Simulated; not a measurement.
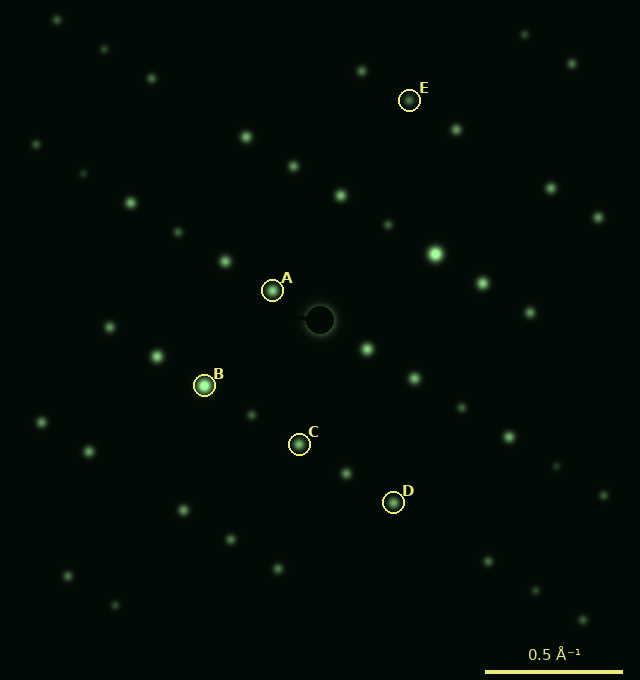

The pattern is a kinematic simulation for 200 kV electrons (no multiple scattering; isotropic B = 0.8 Å²). The zone axis points towards the electron source and the pattern is seen from the source side.

KOsF6, space group R-3 (No. 148), a = 7.486 Å, c = 7.487 Å (hexagonal axes). Structure: the input geometry of an electronic-structure calculation (not necessarily at equilibrium).

Spot A is indexed -1 1 1 and spot B -2 -1 2.

Q: Index the other marked spots.

A: C = −2A + B = 0 -3 0 (d = 2.161 Å). D = −4A + B = 2 -5 -2 (d = 1.382 Å). E = 3A − 2B = 1 5 -1 (d = 1.151 Å).

Q: Give [uvw].

A: The cross product of A and B is parallel to [101]; every spot obeys hu + kv + lw = 0.

Q: What are the spacings of A and B and the angle between them?

A: d(A) = 4.901 Å, d(B) = 2.050 Å, and the angle is 61.4°.

Run time: the calculation behind this (8 atoms in its input) took 11 s of wall time on 2 threads (processor not recorded). The program was a development build.
